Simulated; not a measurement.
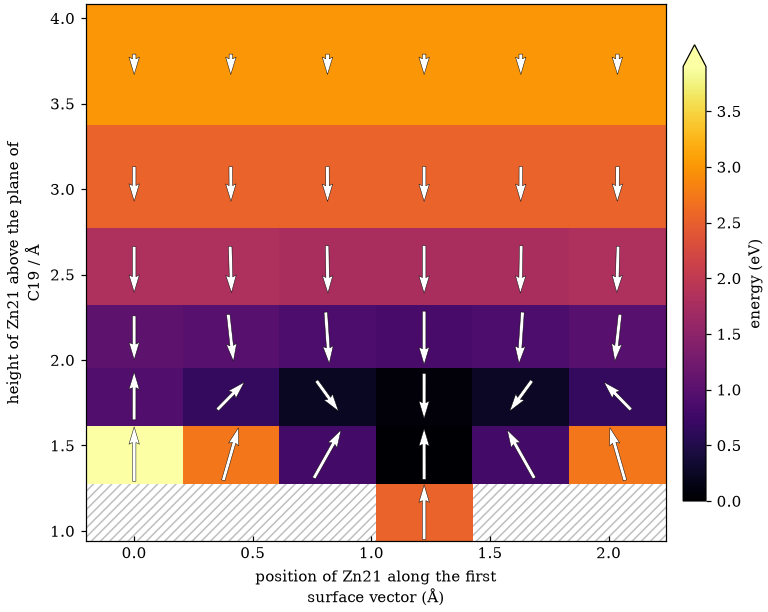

Energy landscape of Zn on a C(110) slab cut from the Fmmm phase, its upper half relaxed before the scan (20 atoms of substrate and one adsorbate in a 2 × 1 cell). 
- Zn is moved along a line over the surface and along the normal, above a rigid substrate.
- The first coordinate is: position of Zn21 along the first surface vector, from above C19; the second: height of Zn21 above the plane of C19.
- The grid has 6 × 7 points. At 5 points there is no value (left out of the scan, as a rule where atoms come close).
- Points are written as (first, second).
- Energies: eV, counted from the lowest grid point.
- Level of theory: DFT LDA, scalar-relativistic, plane waves, PAW. Settings: cutoff 420 eV, k-mesh 6×4×1, gaussian smearing 0.1 eV, no spin polarisation.

The picture shows one coloured cell a grid point, arrows along the force (downhill), their lengths compressed, one colour for all values above the top of the scale, hatched blanks where no value was computed. 

Summarise what can be read from the map.

The lowest grid point is at (1.22 Å, 1.45 Å) [nearest 2 C at 1.90 Å]. The highest grid point, (0.00 Å, 1.45 Å) [nearest 1 C at 1.45 Å], lies 3.90 eV above the lowest.

Grid values (eV):

```
second ↓, first →  0.00  0.41  0.81  1.22  1.63  2.04
             3.73  3.00  3.00  3.00  3.00  3.00  3.00
             3.03  2.54  2.54  2.54  2.53  2.54  2.54
             2.53  1.82  1.80  1.78  1.77  1.78  1.80
             2.13  1.05  0.98  0.88  0.84  0.89  0.98
             1.79  0.92  0.67  0.24  0.06  0.24  0.67
             1.45  3.90  2.72  0.79  0.00  0.79  2.73
             1.11     –     –     –  2.53     –     –
```

Time for the 37 points that were run: 74 min on 1 thread of Arm Neoverse V2 (shared host).

PAW datasets: the set soft_1.
